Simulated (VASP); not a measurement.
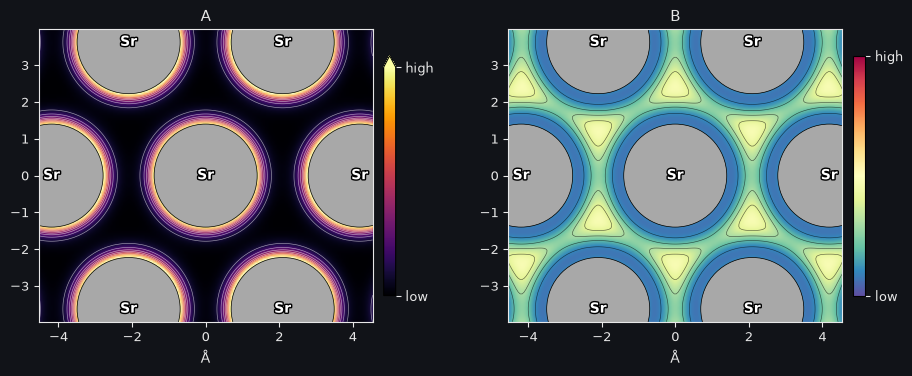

Sr: 2 fields on the (111) plane of the conventional cell, with unlabelled colour scales. Grey discs cover the atomic cores.

Space group Fm-3m; a cell that goes back to a database of computed crystals (as listed there, or changed since), not necessarily the ambient phase.

These are results of Kohn-Sham DFT of a periodic cell, PBEsol, VASP PAW PBE potentials, recommended in VASP, not measurements.

```yaml
crystal:
  lattice:
    - [5.92164, 0.00000, 0.00000]
    - [0.00000, 5.92164, 0.00000]
    - [0.00000, 0.00000, 5.92164]
  atoms:
    - { symbol: Sr, position: [0.00000, 0.00000, 0.00000] }
    - { symbol: Sr, position: [0.50000, 0.50000, 0.00000] }
    - { symbol: Sr, position: [0.50000, 0.00000, 0.50000] }
    - { symbol: Sr, position: [0.00000, 0.50000, 0.50000] }
```

> Match the panels to the quantities (electron localisation function and valence pseudo-density).

Panel A: valence pseudo-density. Panel B: electron localisation function. From the grid: Sr–Sr (4.19 Å): ρ is about 0.04 e/Å³ halfway; the ELF is about 0.25 at the midpoint; no shared electron pair shows on this line.

Cost: the PBEsol single point behind this took 26 s on one MPI rank of Intel Xeon Platinum 8488C (Sapphire Rapids). Launch command: `mpirun -np 1 vasp_std > vasp.out`. The host was shared with other jobs, which can slow a run.
